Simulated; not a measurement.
# Calculations on PIr2

### A change

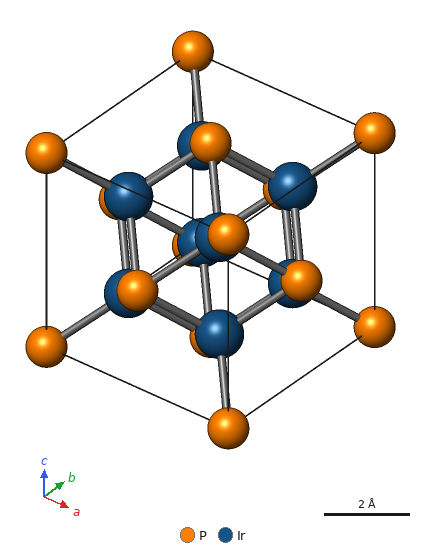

The starting point is a symmetric starting cell of PIr2. Style: ball-and-stick. Shown: the conventional cell (4 times the calculation's cell), from a free direction. Lengths and directions refer to the drawn axes.

These are results of an electronic-structure code, DFT PBEsol, scalar-relativistic, plane waves, PAW, not measurements. Settings: plane-wave cutoff 420 eV; k-point mesh 14 × 14 × 14; occupations gaussian; smearing width 0.1 eV; no spin polarisation.

Change: All lengths are scaled by +1.2 % (volume +3.5 %), the atoms keeping their fractional coordinates. No relaxation follows. The starting cell wasn't computed here and needn't be at equilibrium, so the pressure needn't be due to the change alone.

**What is the effect?**

The pressure is −10.1 GPa (not all of it need come from the change, since the unchanged cell can be under pressure at this level too). All forces vanish by symmetry. Among the bonded contacts that change: Ir–P 2.397 → 2.425 Å. The space group stays Fm-3m (No. 225).

### A change

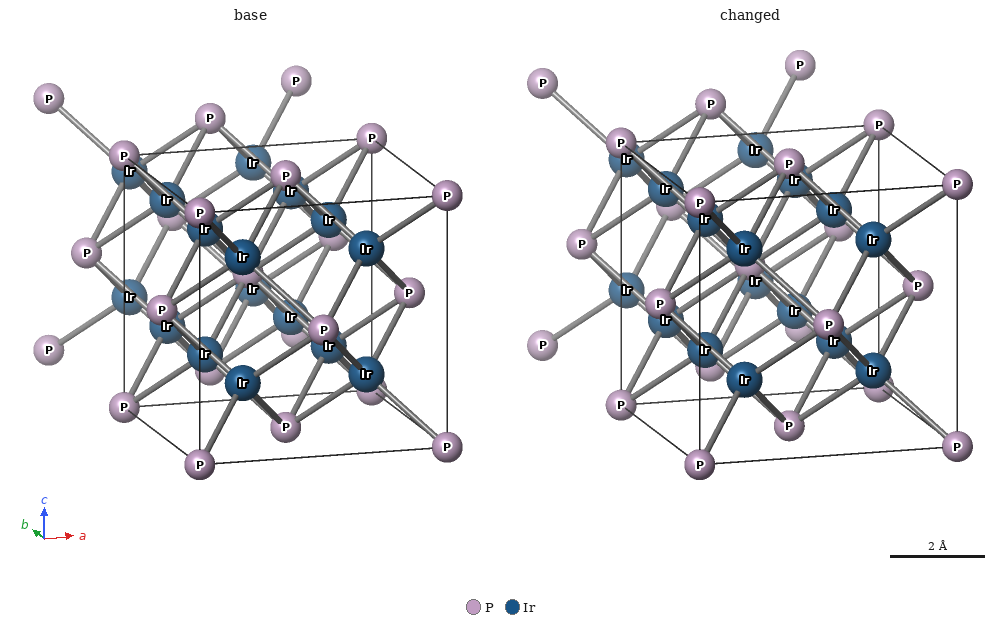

Left: a symmetric starting cell of PIr2. Right: the same structure after one change, at the same scale. A ball-and-stick model of the conventional cell (4 times the calculation's cell), repeated 1 × 2 × 1 with one cell outlined, seen slightly off an axis. Lengths and directions refer to the drawn axes.

Computed with DFT LDA, scalar-relativistic, plane waves, PAW. Settings: plane-wave cutoff 420 eV; k-point mesh 14 × 14 × 14; occupations gaussian; smearing width 0.1 eV; no spin polarisation.

**Which change leads from the left to the right?**

All lengths are scaled by +4.1 % (volume +12.9 %), the atoms keeping their fractional coordinates. No relaxation follows. The starting cell wasn't computed here and needn't be at equilibrium, so the pressure needn't be due to the change alone.

**How do the computed properties respond?**

The pressure is −31.0 GPa (not all of it need come from the change, since the unchanged cell can be under pressure at this level too). All forces vanish by symmetry. Among the bonded contacts that change: Ir–P 2.397 → 2.496 Å. The space group stays Fm-3m (No. 225).

### Distortion

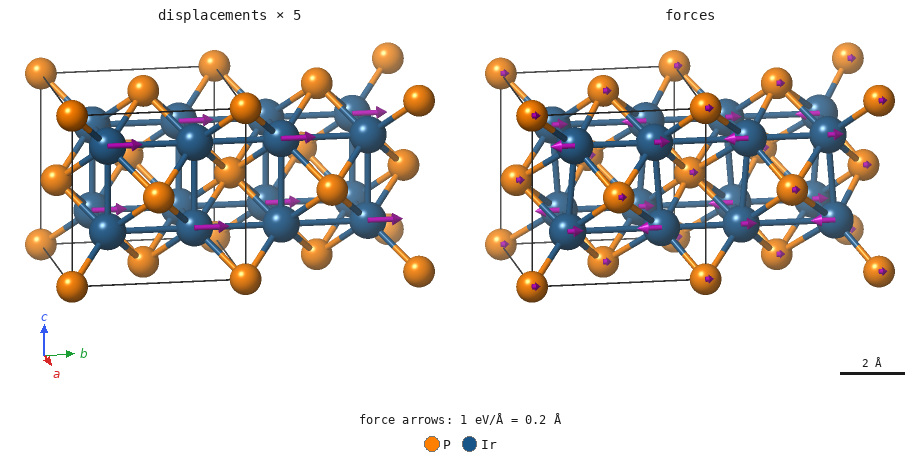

Left: a symmetric starting cell of PIr$_{2}$, with purple arrows for the displacements applied to it. Right: the displaced structure with the computed forces. The picture is a ball-and-stick view of the conventional cell (4 times the calculation's cell), repeated 1 × 2 × 1 with one cell outlined, seen slightly off an axis. Lengths and directions refer to the drawn axes.

The calculation used DFT PBEsol, scalar-relativistic, plane waves, PAW. Set-up: plane-wave cutoff 420 eV; k-point mesh 12 × 12 × 12; occupations gaussian; smearing width 0.1 eV; no spin polarisation.

Q: Describe the distortion and the response.

A: A single atom, Ir, is moved by 0.23 Å along +b. No relaxation follows. The starting cell wasn't computed here and needn't be at equilibrium, so the pressure needn't be due to the change alone. Some distances before and after: Ir–Ir 2.767 → 2.543 to 2.992 Å, Ir–P 2.397 → 2.274 to 2.533 Å. The space group (tolerance 0.01 Å) goes from Fm-3m (No. 225) to Imm2 (No. 44). The pressure is 5.6 GPa (not all of it need come from the change, since the unchanged cell can be under pressure at this level too). The principal stresses (compression positive) are 14.1 GPa along b, 5.5 GPa along [1 0 −1], −2.8 GPa along [1 0 1]. The largest force is 3.9 eV/Å, on an Ir atom. The forces mostly point back along the displacements (cosine −0.80).

### Distortion

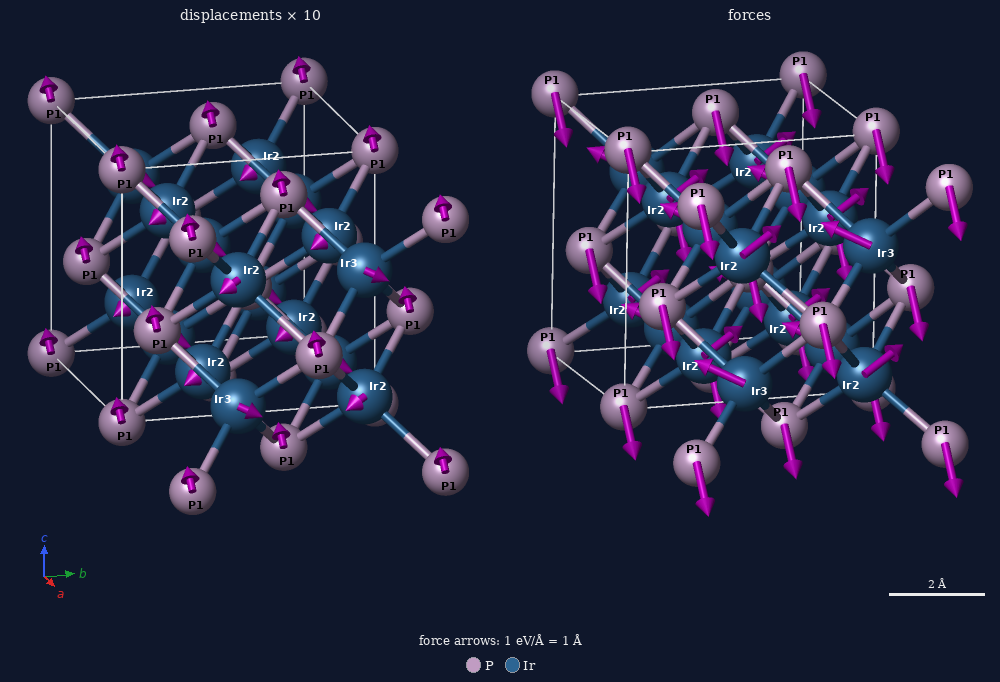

Left: a symmetric starting cell of PIr2, with purple arrows for the displacements applied to it (without the part that the change of the cell carries along). Right: the displaced structure with the computed forces. Besides, the cell is strained by +9.3 % along [1 0 1], −1.8 % along b, −2.7 % along [1 0 −1] (volume +4.4 %). A ball-and-stick model of the conventional cell (4 times the calculation's cell), repeated 2 × 1 × 1 with one cell outlined, seen slightly off an axis. Lengths and directions refer to the drawn axes.

These are results of DFT PBEsol, scalar-relativistic, plane waves, PAW, not measurements. Set-up: plane-wave cutoff 420 eV; k-point mesh 12 × 12 × 12; occupations gaussian; smearing width 0.1 eV; no spin polarisation.

> Describe the distortion and the response.

Atoms are displaced by 0.06 Å relative to the cell: Ir2 0.06 Å along [1 −2 −1], P1 0.06 Å along [−1 0 1]. No relaxation follows. The starting cell wasn't computed here and needn't be at equilibrium, so the pressure needn't be due to the change alone. Near-neighbour distances before and after: Ir–P 2.397 → 2.293 to 2.510 Å. The space group (tolerance 0.01 Å) goes from Fm-3m (No. 225) to Imm2 (No. 44). The pressure is −9.0 GPa (not all of it need come from the change, since the unchanged cell can be under pressure at this level too). The principal stresses (compression positive) are 7.4 GPa along b, −11.5 GPa along [1 0 −1], −22.8 GPa along [1 0 1]. The largest force is 1.3 eV/Å, on P1, along [1 0 −1]. The forces point straight back along the displacements (cosine −1.00).

Wall-clock times with 3 atoms in the input: LDA single point, 4.4 s; PBEsol single point (3 runs), 3.8 to 15 s each. They ran on one thread (processor not recorded). This isn't a like-for-like benchmark. The program was a development build.
